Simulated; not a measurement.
System: CsCl.

The calculation's input:

```
crystal:
  lattice:
    - [0.0, 3.51, 3.51]
    - [3.51, 0.0, 3.51]
    - [3.51, 3.51, 0.0]
  atoms:
    - { symbol: Cs, position: [0.0, 0.0, 0.0] }
    - { symbol: Cl, position: [0.5010280454, 0.5010280454, 0.5010280454] }
basis:
  ecutwfc: 500
kpoints:
  mp_grid: { grid: [6, 6, 6] }
hamiltonian:
  xc: r2scan
scf:
  occupations: { method: gaussian, width: 0.05 }
output:
  forces: true
  stress: true
  eigenvalues: true
  write_density: true
  write_potential: true
  elf: true
  volumetric_format: npy
```

Run with:

```sh
dft run input.yaml --threads 1 --pin off --max-ram 2560MiB --backend cpu --events-out ev --progress --plain --runs-dir out
```

Below, planes, directions and counts refer to the conventional cell (a = 4.96 Å, b = 4.96 Å, c = 12.16 Å, α = 90.00°, β = 90.00°, γ = 120.00°).

Space group R3m; changed on purpose from its base cell (all Cl atoms moved +0.013 Å, as atom 2 along Cartesian [1 1 1]).

Theory: DFT r2SCAN, scalar-relativistic, plane waves, PAW.

**What can the converged valence pseudo-density and electron localisation function tell about the bonding?**

Cs–Cl (3.50 Å): ρ is about 0.07 e/Å³ halfway; the ELF is about 0.05 at the midpoint (a closed-shell, largely ionic contact).

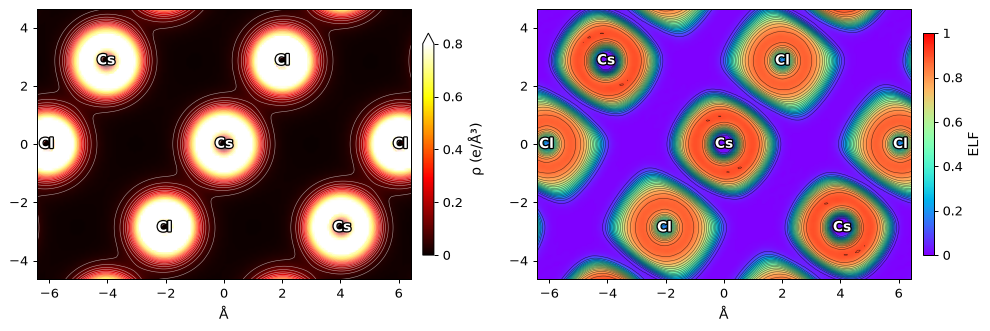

Computed valence pseudo-density and electron localisation function on the (110) plane of the conventional cell, in this order. 

The density is the valence pseudo-density of a PAW calculation; it isn't the true density close to the nuclei.

Time and hardware: the r2SCAN single point behind this (2 atoms in its input) needed 12 s (wall time) on one thread of Arm Neoverse V1, with a peak memory of 0.61 GiB. The host was shared, so the time is rough. The program was a development build.
